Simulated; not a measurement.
**Al$_{3}$Cu$_{2}$: phonon calculation**

- system: Al$_{3}$Cu$_{2}$ (5 atoms in the cell)
- method: DFT PBE, scalar-relativistic, plane waves, PAW, no spin polarisation

The structure derives from a Materials Project entry. It belongs to a series of runs on one base structure; here: phonons at volume × 0.98. Figures and captions count atoms from 1; the log counts them from 0 in places.

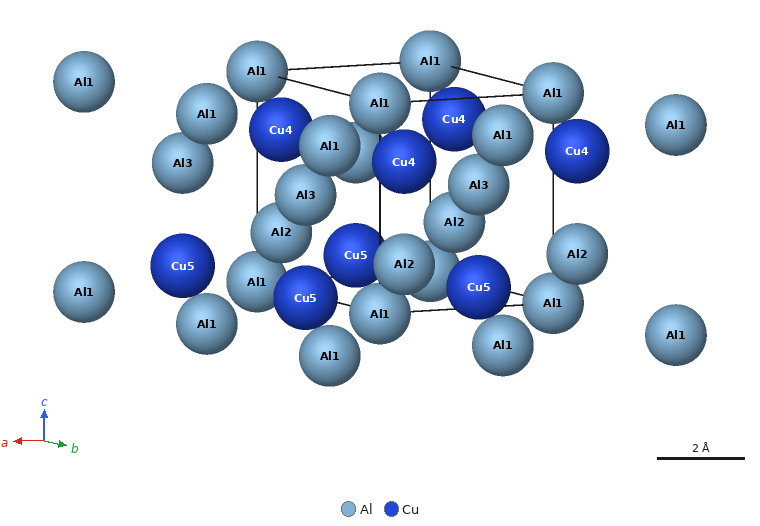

**Figure 1.** The structure as given in the input (spheres-only view of the cell of the calculation, repeated 2 × 2 × 1, seen at an oblique angle; atoms are numbered from 1 in the order of the input).

## Results in brief

```json
{"quantity": "outcome", "value": "converged"}
{"quantity": "space group (tolerance 0.01 Å)", "value": "P-3m1 (164)"}
{"quantity": "electrons treated", "value": "47"}
{"quantity": "free energy", "value": "−14863.7146 eV"}
{"quantity": "Fermi energy", "value": "11.121 eV"}
{"quantity": "gap on the k-point mesh", "value": "none (metallic)"}
{"quantity": "hardware", "value": "2 threads of Arm Neoverse V1, 24 GiB of memory available, shared host"}
{"quantity": "wall time", "value": "5 min (CPU time 9.9 min)"}
{"quantity": "peak memory", "value": "2.3 GiB"}
```

## Notes

Results for this metal are sensitive to the k-point mesh.

## Input file
```yaml
crystal:
  lattice:
    - [4.1171933116, 0.0, 0.0]
    - [-2.0585966558, 3.5655940001, 0.0]
    - [0.0, 0.0, 5.013252419]
  atoms:
    - { symbol: Al, position: [0.0, 0.0, 0.0] }
    - { symbol: Al, position: [0.3333333333, 0.6666666667, 0.3517912485] }
    - { symbol: Al, position: [0.6666666667, 0.3333333333, 0.6482087515] }
    - { symbol: Cu, position: [0.3333333333, 0.6666666667, 0.8411101263] }
    - { symbol: Cu, position: [0.6666666667, 0.3333333333, 0.1588898737] }
basis:
  ecutwfc: 420
kpoints:
  mp_grid: { grid: [12, 12, 8] }
hamiltonian:
  xc: pbe
scf:
  occupations: { method: fermi_dirac, width: 0.15 }
output:
  eigenvalues: true
phonons:
  method: dfpt
  eigenvectors: true
```

Launch command:
```bash
dft run input.yaml --threads 2 --pin off --max-ram 7168MiB --backend cpu --events-out ev --progress --plain --runs-dir out
```

## Log
```
band count auto-derived: 30 (N_el = 47.0; filled up to band 24; 29 by the electrons, moments and atoms)
Engine: dft, aarch64-unknown-linux-gnu
Pseudopotentials: kind: paw
Pseudopotential: Al, paw, valence charge 3, recommended cutoff 420 eV (normal), Al.paw
Pseudopotential: Cu, paw, valence charge 19, recommended cutoff 420 eV (normal), Cu.paw
Functional definition: PBE
  parameter kappa = 0.804
  parameter beta = 0.06672455060314922
  exchange = pbe_x(kappa = kappa, mu = beta*pi^2/3)
  correlation = pbe_c(beta = beta)
Crystal: 5 atoms, lattice volume = 73.596 Å³
Basis set: ecut = 420 eV, 1409 PW (Γ), exchange–correlation on 60×60×72 points (8 copies of the dense FFT grid, shifted against one another)
Bands: 30, of which v1, the nominal top of the filled ones, is band 24 counted from 1 (23 counted from 0)
Symmetry: 12 space group operations
k-points: 320 of 1152 (irreducible under 2 space group operations, time reversal used)
Non-local potential: Al, projectors of the file, l = 0: 2, l = 1: 2, l = 2: 1
Non-local potential: Cu, projectors of the file, l = 0: 3, l = 1: 2, l = 2: 3, l = 3: 1
PAW form: soft (Blöchl's): semilocal exchange-correlation on the pseudo side does not see the compensation charge
PAW one-centre angular grid: Al, 110 points (default); XC on 64 Gauss nodes
PAW one-centre angular grid: Cu, 590 points (default); XC on 64 Gauss nodes
Initial density: superposition of atomic densities (neutral atoms: chi_scale 0, normalization atom), corrected by the library's trained network
Initial wavefunctions: pseudopotential atomic-orbital guess
Functional: x = pbe(κ = 0.804, μ = 0.2195149727645171), c = pbe(β = 0.06672455060314922)
SCF iter   1: F=—  HF=-14863.715973 eV  |F-HF|=—  |Δ(HF+E_count)|=         —  Δρ=2.12e-3  dr2=6.66e-3  ethr=1.77e-3  ⟨swp⟩=6.5  Hψ=43212  notcnv=0
preconditioner: auto → Kerker (q_TF=auto, 2.532 Å⁻¹)  [metal: Δε(μ)=0.022 eV  Ē_g=7.967 eV  σ=0.150 eV  W_gap=0.04  n_scr=22 (ndim 8)  ℏωp=24.1 eV  f_vac=0.001  D(μ)=1.31/eV (n_scr^D=8)]
SCF iter   2: F=—  HF=-14863.715341 eV  |F-HF|=—  |Δ(HF+E_count)|=   6.32e-4  Δρ=1.47e-3  dr2=3.73e-3  ethr=1.42e-5  ⟨swp⟩=1.8  Hψ=12919  notcnv=0
SCF iter   3: F=—  HF=-14863.714584 eV  |F-HF|=—  |Δ(HF+E_count)|=   7.57e-4  Δρ=6.66e-4  dr2=2.88e-4  ethr=7.93e-6  ⟨swp⟩=2.0  Hψ=12307  notcnv=0
SCF iter   4: F=—  HF=-14863.714593 eV  |F-HF|=—  |Δ(HF+E_count)|=   9.39e-6  Δρ=3.88e-4  dr2=1.08e-4  ethr=6.14e-7  ⟨swp⟩=2.0  Hψ=14088  notcnv=0
SCF iter   5: F=—  HF=-14863.714571 eV  |F-HF|=—  |Δ(HF+E_count)|=   2.22e-5  Δρ=1.68e-4  dr2=1.86e-5  ethr=2.31e-7  ⟨swp⟩=2.0  Hψ=13864  notcnv=0
SCF iter   6: F=—  HF=-14863.714569 eV  |F-HF|=—  |Δ(HF+E_count)|=   1.43e-6  Δρ=4.29e-5  dr2=1.81e-6  ethr=3.95e-8  ⟨swp⟩=2.5  Hψ=14217  notcnv=0
SCF iter   7: F=—  HF=-14863.714571 eV  |F-HF|=—  |Δ(HF+E_count)|=   1.27e-6  Δρ=3.30e-5  dr2=5.41e-7  ethr=3.84e-9  ⟨swp⟩=2.0  Hψ=14520  notcnv=0
SCF iter   8: F=—  HF=-14863.714570 eV  |F-HF|=—  |Δ(HF+E_count)|=   5.83e-8  Δρ=3.85e-6  dr2=1.23e-8  ethr=1.15e-9  ⟨swp⟩=2.0  Hψ=14005  notcnv=0
SCF iter   9: F=—  HF=-14863.714570 eV  |F-HF|=—  |Δ(HF+E_count)|=   1.77e-9  Δρ=1.91e-6  dr2=1.75e-9  ethr=2.63e-11  ⟨swp⟩=2.3  Hψ=17114  notcnv=0
SCF iter  10: F=—  HF=-14863.714570 eV  |F-HF|=—  |Δ(HF+E_count)|=  2.47e-10  Δρ=2.31e-7  dr2=2.96e-11  ethr=3.73e-12  ⟨swp⟩=2.5  Hψ=13540  notcnv=0
SCF iter  11: F=-14863.714570 eV  HF=-14863.714570 eV  |F-HF|=3.64e-12  |Δ(HF+E_count)|=  1.09e-11  Δρ=2.70e-8  dr2=4.40e-13  ethr=1.00e-12  ⟨swp⟩=5.0  Hψ=38635  notcnv=0
the search or the solves at the SCF's close seem to have found levels that the self-consistency loop had missed (the run counts 2). By its estimate they hold under 1e-12 electrons; where the run keeps them, the occupations were computed again with them
SCF 1 converged in 11 iterations: F = -14863.714570 eV  dr2 = 4.40e-13
  greatest PAW one-centre occupation: 1.000 electrons in one spin orbital (limit 2), on the Cu atom at site 4 (counted from 0), in its partial waves of l = 0
```

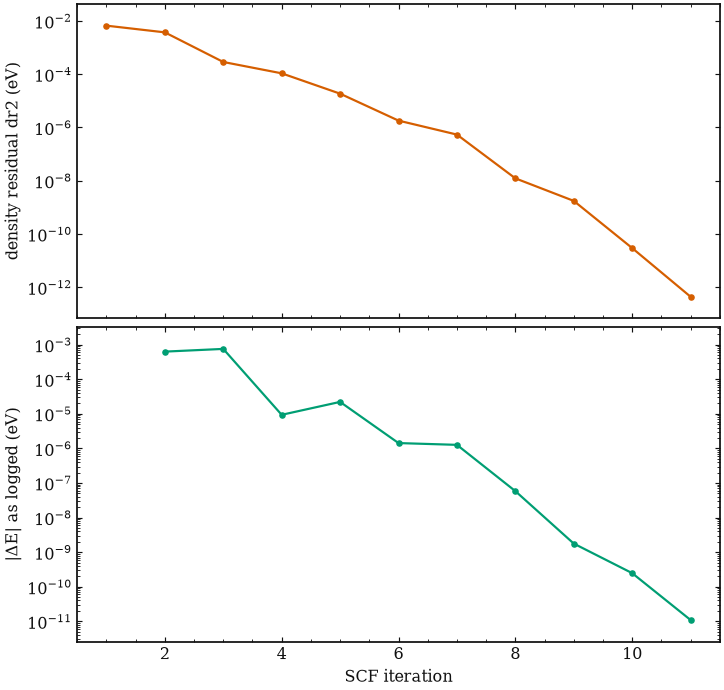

**Figure 2.** Convergence of the self-consistent field: density residual dr2 and size of the energy change against the SCF iteration. The residual falls at every step.

```
DFPT response loops at Γ: preconditioner auto → Kerker (q_TF=auto, 2.532 Å⁻¹) (partly filled bands, converged f_vac=0.000); β = 1.00, the filter's whole step (`scf.mixing.beta` (0.50) is not read by the response loops under this deck's `scf.mixing.preconditioner`; to damp them name `kerker` or `kerker_dos`, under which they read `scf.mixing.beta`, and type it under 1.00, their step now; both keys bind the ground state too); Broyden in place of MSR1
SCF converged after 11 iterations
Free energy (F): -14863.714570 eV
Harris-Foulkes:  -14863.714570 eV  (|F-HF|=3.64e-12)
Internal energy: -14863.616775 eV  (E = F + TS)
E sigma→0 (E₀):  -14863.665673 eV
Entropy (-TS):   -0.097795 eV (-19.559 meV/atom)
Fermi energy:    11.121059 eV
--- Per-component energies (eV) ---
  E_band       = -937.379431
  E_kinetic    = 670.373816
  E_local      = -11663.279979  (includes V_loc(G=0)·N_el)
  E_nonlocal   = 798.849615
  E_hartree    = 5238.040061
  E_xc         = -300.925296
  E_vxc        = -321.583501  (∫ρ·V_xc dr)
  E_paw        = -4718.615034  (= ΣΔE_a)
  E_vpaw       = -897.819965  (= ΣTr[D̂ρ^β])
  E_aug_tail   = 0.000511  (compensation charges beyond the density's cutoff)
  E_ewald      = -4888.060468
  E_smearing   = -0.097795  (= −TS)
  E_closure    = 0.000000  (closes the sum)
  Σ components = -14863.714570   (vs F -14863.714570, Δ=0.00e0)
--- Band table (eV; the first three rows and the last of 320) ---
  k-point 0: bands = ["-103.0999", "-103.0986", "-60.4633", "-60.4579", "-60.4529", "-60.4529", "-60.4467", "-60.4467", "-0.0229", "4.8000", "5.2945", "5.9018", "5.9018", "6.2582", "6.2582", "6.7427", "6.7427", "7.1205", "7.1205", "7.5658", "7.5762", "10.9655", "10.9655", "12.4887", "12.4887", "13.5851", "13.9697", "16.4240", "16.4240", "16.4273"]
  k-point 1: bands = ["-103.0999", "-103.0986", "-60.4633", "-60.4579", "-60.4529", "-60.4529", "-60.4467", "-60.4467", "0.0652", "4.2082", "5.5442", "5.8887", "5.8887", "6.2502", "6.2502", "6.7639", "6.7639", "7.0876", "7.1204", "7.1204", "8.5715", "11.0657", "11.0657", "12.5390", "12.5390", "13.6046", "14.0232", "15.6030", "15.6030", "16.2190"]
  k-point 2: bands = ["-103.0999", "-103.0986", "-60.4633", "-60.4579", "-60.4529", "-60.4529", "-60.4467", "-60.4467", "0.3233", "3.2963", "5.7264", "5.8594", "5.8594", "6.2293", "6.2293", "6.8198", "6.8198", "6.9110", "7.1142", "7.1142", "9.9902", "11.3600", "11.3600", "12.6730", "12.6730", "13.6615", "14.1715", "14.5679", "14.5679", "15.5133"]
  k-point 319: bands = ["-103.0995", "-103.0991", "-60.4624", "-60.4610", "-60.4537", "-60.4498", "-60.4478", "-60.4461", "3.1210", "3.8694", "4.9787", "5.3580", "5.7025", "6.0297", "6.3076", "6.4600", "6.6175", "6.8548", "6.9452", "6.9707", "7.5424", "7.8674", "7.9882", "9.1604", "14.8755", "15.3065", "15.6791", "15.7863", "16.3730", "16.8516"]
--- Phonons (Γ-DFPT): 6 representative perturbations + reference, on 320 of 1152 k-points (Σ response iterations 23) ---
  k mesh reduced under 2 symmetry operations, with k and −k counted as one. Each operation leaves every solved perturbation unchanged. A smaller set is not used because it would not reduce the number of displacements times k-points to solve
  ASR residual: 3.135e-4 → 0.000e0 eV/Å²; symmetrization residual: 1.272e-5 eV/Å²
  ASR residual per site (eV/Å²): 2.79e-5 3.84e-5 3.84e-5 3.14e-4 3.14e-4
  Γ frequencies (cm⁻¹): 0.00 0.00 0.00 123.03 123.03 151.82 178.81 198.06 198.06 268.43 268.43 317.71 317.71 320.01 351.71
  non-analytic LO–TO correction: not included (Born effective charges unavailable; polar crystals: no LO–TO splitting at Γ)
```

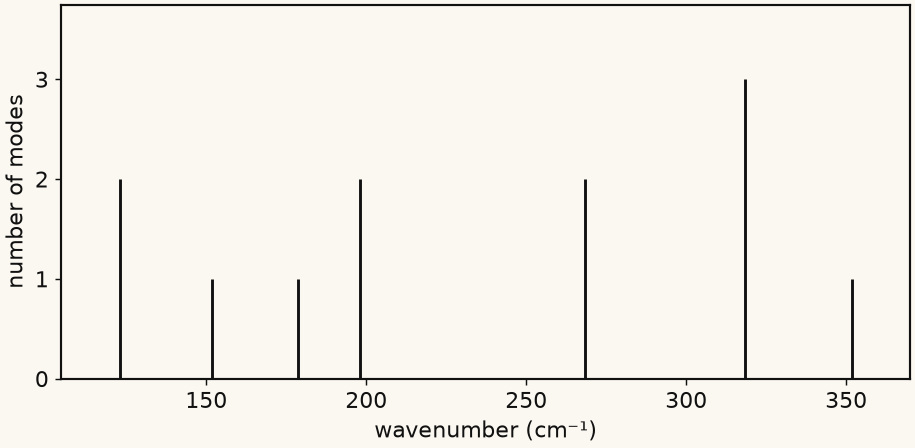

**Figure 3.** Optical phonons at the zone centre (no LO–TO term); neighbouring modes closer than 3 cm⁻¹ are counted in one stick. 12 modes from 123 to 352 cm⁻¹, none imaginary.
